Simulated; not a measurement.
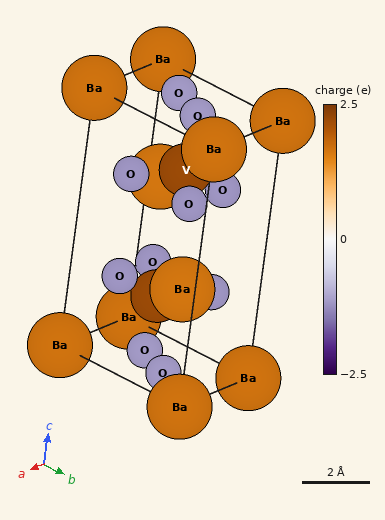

Shown here is a spheres-only view of the crystal, taken slightly off an axis. The lines enclose the simulation cell; boundary atoms appear with their images. The atoms of this Ba3V2O8 cell are coloured by their Bader charge.

Theory: DFT, PAW plane waves, r2SCAN. Numerical settings: wavefunction cutoff 500 eV, a 5×5×5 grid in reciprocal space, Fermi-Dirac smearing of 0.1 eV, no spin polarisation.

### What charges do the elements carry?

Most positive: V; most negative: O. Charges: about Ba +1.6 to +1.7 e; V +2.2 e; O -1.2 to -1.1 e.

Note that this is a structure as deposited in the Crystallography Open Database, scaled to 105.0 % of the listed volume, and that it hasn't been relaxed. An electronic-structure calculation with the program was run on it.

At this level of theory the cell isn't at rest (stretched, at -7 GPa and force components up to 1.3 eV/Å), so its distances can differ from those at equilibrium, the more so the softer the solid.

The run behind this (13 atoms in its input) took 2.7 min (wall time) on one thread (processor not recorded). The program was a development build.
